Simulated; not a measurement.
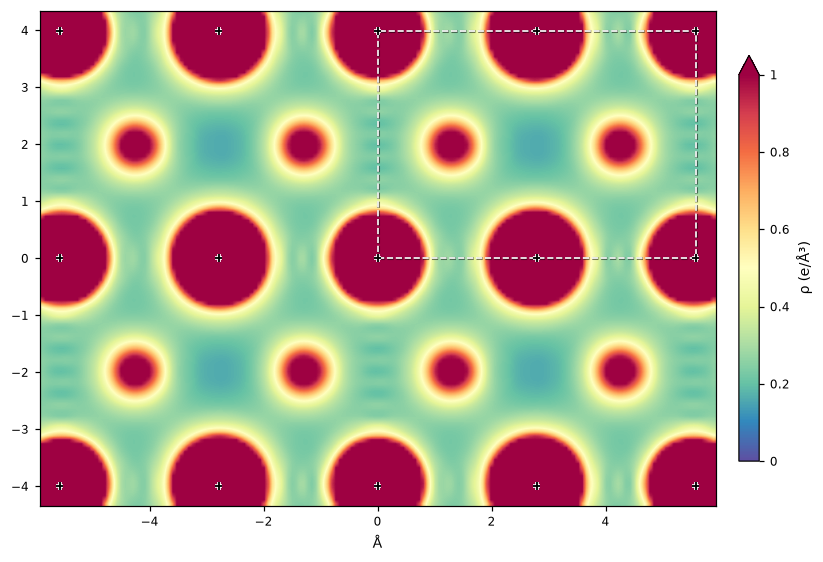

The valence charge density (pseudo) on a plane through atoms (crosses mark nuclei in the plane).

Computed with DFT PBEsol, scalar-relativistic, plane waves, PAW.

Candidates:
A. WO₃, a = 5.48 Å, b = 5.48 Å, c = 3.70 Å, α = 90.00°, β = 90.00°, γ = 90.00°. Space group P4/nmm; changed on purpose from its base cell (shift of W1 along [0 0 1], its symmetry partners moved alike: +0.100 A in the relaxed cell; c/a of the conventional cell at fixed volume 0.6761); not relaxed (largest force 1.1 eV/Å); PAW files of the earlier set (soft_1).
B. Cu₃Sn, a = 5.58 Å, b = 5.58 Å, c = 3.99 Å, α = 90.00°, β = 90.00°, γ = 120.00°. Space group P6₃/mmc; a structure from a database of computed crystals, not necessarily the ambient phase; computed pressure about 5 GPa in this cell; computed without spin polarisation; PAW files of the earlier set (soft_1).

Q: Which candidate gave the map?

A: Candidate B: Cu₃Sn on the (010) plane of the conventional cell, which holds Cu and Sn. Cu–Sn (2.79 Å): the density is about 0.26 e/Å³ at the midpoint.

Run times: of two timed runs behind this (PBEsol single point; inputs of 8 atoms), the shorter needed 27 s of wall time and the longer 42 s, on 2 to 4 threads of Arm Neoverse N1. The hosts were shared, and the program was a development build.
